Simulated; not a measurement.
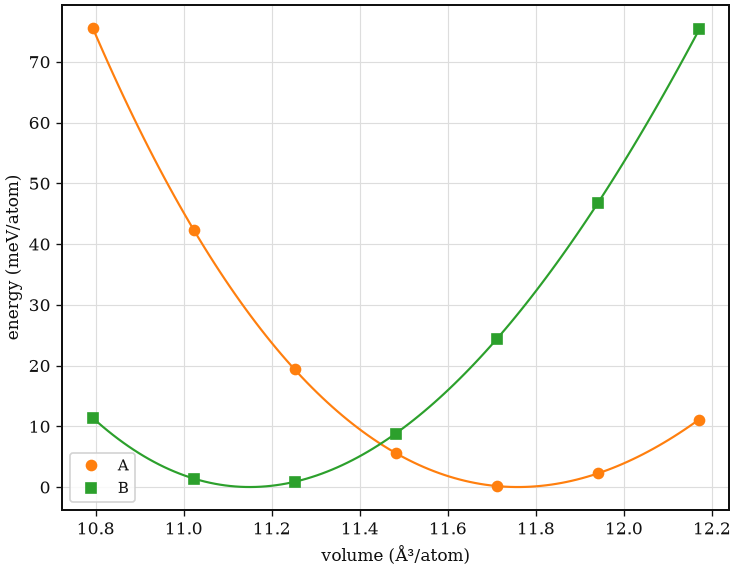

The figure compares two calculations of the energy against volume, each curve from its own zero. The first is for HfN, space group Fm-3m (No. 225).

The cell holds 2 atoms.

Calculation: plane-wave DFT, no spin polarisation; energies at scaled volumes of the given cell, shape and fractions fixed, counted from the fit's minimum, third-order Birch-Murnaghan fit. Level: PBE.

```tsv
setting	value
k mesh	10×10×10
occupations	Fermi–Dirac
smearing width	0.05 eV
potentials	built-in PAW
wave cutoff	420 eV
density cutoff	1680 eV
```

In the second, the level changes from PBE to LDA.

Q: Which of A and B is the second calculation, and what did the change do?

A: B. The equilibrium volume falls from 11.76 to 11.15 Å³/atom (−5.2 %) and the bulk modulus rises from 262 to 302 GPa (+15 %). As usual, the local density approximation binds more tightly than this gradient-corrected functional.

V0 and the bulk modulus come from third-order Birch–Murnaghan fits.

Wall times with 2 atoms in the input: PBE single point (7 runs), 0.78 to 0.89 s each; LDA single point (7 runs), 0.86 to 1.2 s each; PBE equation of state, 5.7 s; LDA equation of state, 7.4 s. They ran on 2 threads of AMD EPYC 7R13 (Zen 3). Each time covers all that its run computed. The hosts were shared, and the program was a development build.
